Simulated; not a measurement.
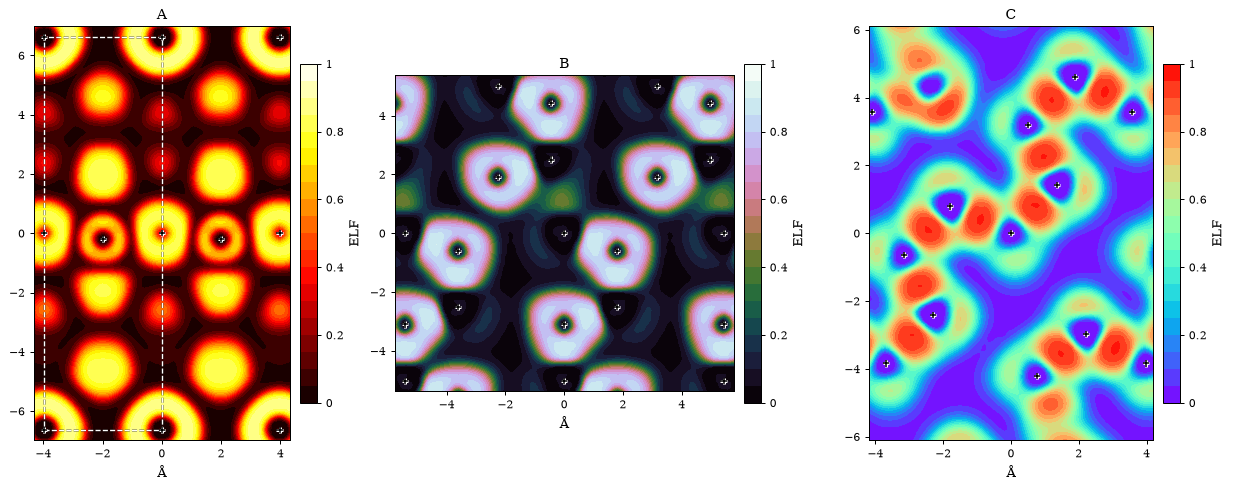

The ELF of 3 systems, each on a plane through atoms (crosses mark nuclei in the plane).

These are results of DFT PBE, scalar-relativistic, plane waves, PAW, not measurements.

System 1: AlN, the (010) plane of the conventional cell. Space group Cm; not relaxed (largest force 1.8 eV/Å).

System 2: B18P19 (cell with a defect), the (11̄0) plane of the calculation cell. The program warned that a starting moment wasn't kept; spin-polarised, but the moments vanished.

System 3: BaTiO3, the (101) plane of the conventional cell. Space group Pm; not relaxed (largest force 0.6 eV/Å); computed without spin polarisation.

```xyz
15
Lattice="0.0000 2.8906 -2.9159 -3.9724 0.0000 0.0000 0.0000 8.8492 8.9237" Properties=species:S:1:pos:R:3 pbc="T T T"
Ba    0.0000   10.8412    5.1721
Ba    0.0000    5.0601   -0.6597
Ba    0.0000    7.9507    2.2562
Ti   -1.9862    2.1695   -0.5652
Ti   -1.9862    5.0600    2.3507
Ti   -1.9862    7.9506    5.2665
O     0.0000    2.1695   -0.8015
O     0.0000    5.0600    2.1143
O     0.0000    7.9507    5.0303
O    -1.9862    0.7728    0.6417
O    -1.9862    3.6633    3.5576
O    -1.9862    6.5539    6.4736
O    -1.9862    3.5663    0.6418
O    -1.9862    6.4568    3.5576
O    -1.9862    9.3473    6.4735
```

> Match each panel to its system.

Panel A is system 3, BaTiO3: the plane holds Ba, Ti and O. Ti–O (2.00 Å): the ELF peaks at about 0.85 in the valence shell of O, 0.6 Å from its nucleus, and is about 0.20 at the midpoint; no shared electron pair shows on this line. Panel B is system 1, AlN: the plane holds Al and N. Al–N (1.90 Å): the ELF peaks at about 0.90 between the atoms; a polar covalent bond. Panel C is system 2, B18P19: the plane holds B and P. B–P (1.91 Å): the ELF peaks at about 0.95 between the atoms.

Wall times: PBE single point (2 runs, 8 to 15 atoms), 3.1 to 77 s each on 2 threads; PBE relaxation (37 atoms), 11 min on 4 threads. They ran on Intel Xeon Platinum 8581C (Emerald Rapids) or Intel Xeon at 2.5 GHz (Skylake/Cascade Lake). Launch command of the longest: `dft run input.yaml --threads 4 --pin off --max-ram 10240MiB --backend cpu --events-out ev --progress --plain --runs-dir out`. This isn't a like-for-like benchmark. The hosts were shared, and the program was a development build.
